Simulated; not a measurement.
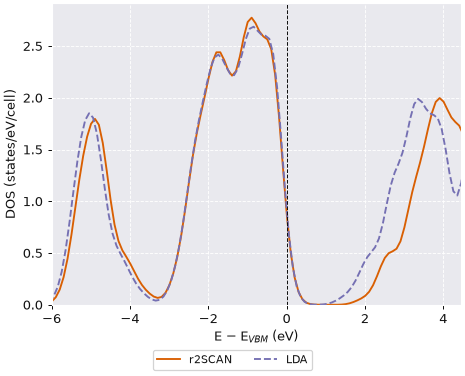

Total densities of states of CsCl-type TlI, space group Pm-3m, 2 atoms in the cell (cubic a = 4.198 Å), by two methods on the same cell. The DOS curves are built from the levels of the k mesh with Gaussians 0.55 eV wide, which also blur the band edges; ripples of that width can come from the mesh. Each is counted from its own valence-band top.

**What changes from one method to the other?**

r2SCAN gives a gap of 1.96 eV and LDA gives a gap of 1.47 eV.

Settings. r2SCAN: all-electron LAPW, no spin polarisation, no spin-orbit coupling, 6×6×6 k mesh, Fermi-Dirac smearing of 0.05 eV. LDA: all-electron LAPW, no spin polarisation, no spin-orbit coupling, 6×6×6 k mesh, Fermi-Dirac smearing of 0.05 eV.

Gaps are the smallest over all k points computed. Spin-orbit coupling is left out, which matters for Tl and I.

Wall times with 2 atoms in the input: LDA band structure, 14 s; r2SCAN band structure, 19 s. They ran on one thread of AMD EPYC 7R43 (Zen 3). The times give a sense of scale, and aren't a controlled comparison. The hosts were shared, so the times are rough. The program was a development build.
